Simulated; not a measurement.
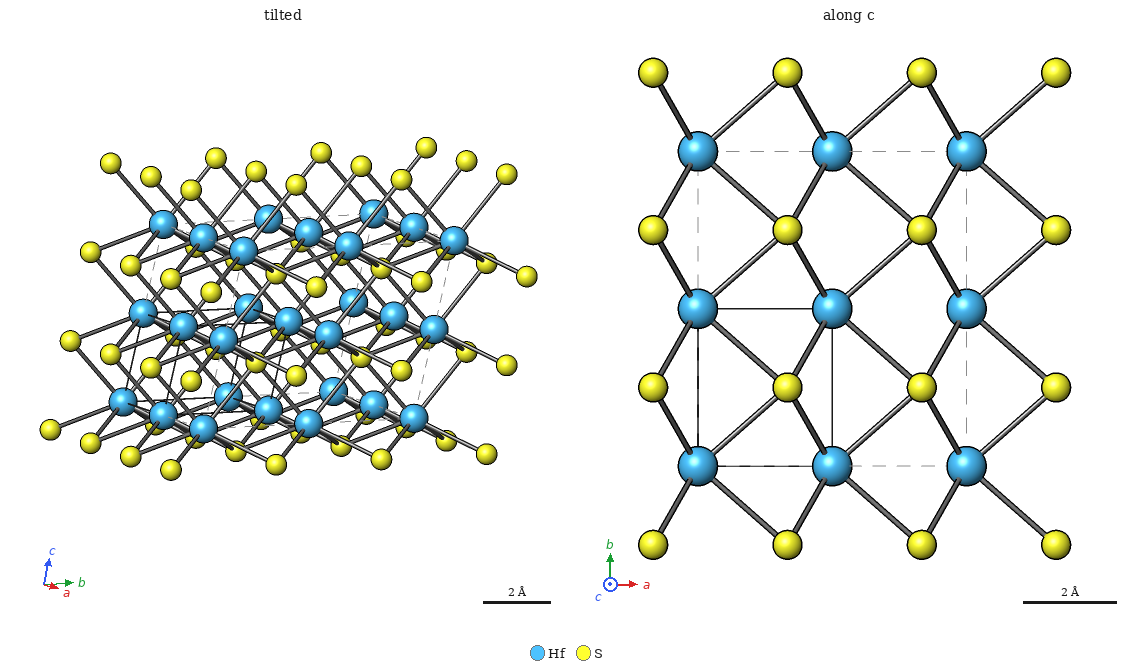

Ball-and-stick drawing of the structure, looking slightly off an axis and along the c axis. Shown are 2×2×2 repeats of the simulation cell, one of them outlined in solid lines. Some atoms of the next cells are drawn as well.

Input for the calculation:
```yaml
crystal:
  lattice:
    - [3.3584261246, 0.0, 0.0]
    - [0.0, 3.4074946561, 0.0]
    - [1.6792130623, 0.0, 2.9084823406]
  atoms:
    - { symbol: Hf, position: [0.0, 0.0, 0.0] }
    - { symbol: S, position: [0.6666666667, 0.5, 0.6666666667] }
basis:
  ecutwfc: 420
kpoints:
  mp_grid: { grid: [10, 10, 12] }
hamiltonian:
  xc: pbesol
scf:
  occupations: { method: gaussian, width: 0.1 }
output:
  forces: true
  stress: true
  eigenvalues: true
```
Run as:
```sh
dft run input.yaml --threads 1 --pin off --max-ram 2560MiB --backend cpu --events-out ev --progress --plain --runs-dir out
```

Level of theory and settings: DFT PBEsol, scalar-relativistic, plane waves, PAW, a kinetic-energy cutoff of 420 eV, a 10×10×12 grid in reciprocal space, Gaussian smearing of 0.1 eV, no spin polarisation.

Predict the gap.

No gap: in this calculation bands cross the Fermi level.

Under what pressure is the structure?

The computed pressure is 0.0 GPa, close to zero.

The structure comes from a structure based on an entry of the Materials Project. Earlier steps of the study, as a rule a relaxation of our own, may have changed the cell and positions, so they can lie some per cent off the listed ones. It went into a calculation with the program.

A run of the PBEsol single point behind this (2 atoms in its input) took 22 s of wall time on one thread of virtual AMD Turin (Zen 5), with a peak memory of 0.58 GiB. The host was shared, so the time is rough. The program was a development build.
